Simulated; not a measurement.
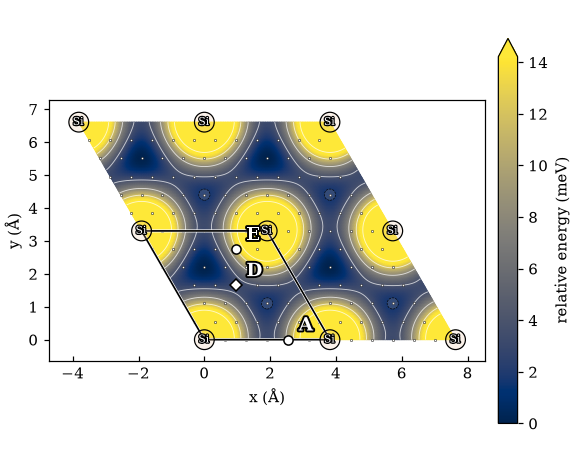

CO on a Si(001) slab cut from the P6_3/mmc phase, its upper half relaxed before the scan (32 atoms of substrate and one adsorbate in a 2 × 2 cell). CO (O end down) is moved over the surface cell at a fixed height above a rigid substrate; the origin of the map has the adsorbate above Si29; the height is held at 3.40 Å. Places are given modulo a cell vector. The map is drawn in real space over the plane of the surface. Grid: 6 × 6 points; 10 points were computed and 26 follow by symmetry. Places are given in fractions of the 1 × 1 surface cell. All energies are given in meV relative to the lowest grid point. At a fixed height the lowest place need not be the adsorption site. The calculation used an electronic-structure code, DFT PBE+D3(BJ), scalar-relativistic, plane waves, PAW. Settings: cutoff 420 eV, k-mesh 6×6×1, gaussian smearing 0.05 eV, no spin polarisation.

In the figure: a smooth colour map with a few white contour lines, dots at the grid points, labelled circles for the atoms of the top layer and small ones for the second layer, the outline of one cell of the 2 × 2 shown, one colour for all values above the top of the scale, lettered points. Between grid points the surface is interpolated.

### Rank the lettered points by energy, lowest first.

D (3.2 meV), A (9.0 meV), E (11.7 meV).

### What kind of point is each of A, D, E: minimum, saddle, maximum or slope?

A: on a slope; D: saddle point; E: on a slope. (In these two coordinates alone; a stationary point may lie a little off the grid point.)

PAW datasets: the set soft_1.

The run behind this (34 atoms in its input) took 29 min (wall time) on 2 threads of Arm Neoverse V2. The command was `dft run input.yaml --threads 2 --pin off --max-ram 6144MiB --backend cpu --events-out ev --progress --plain --runs-dir out`. The host was shared, so the time is rough. The program was a development build.
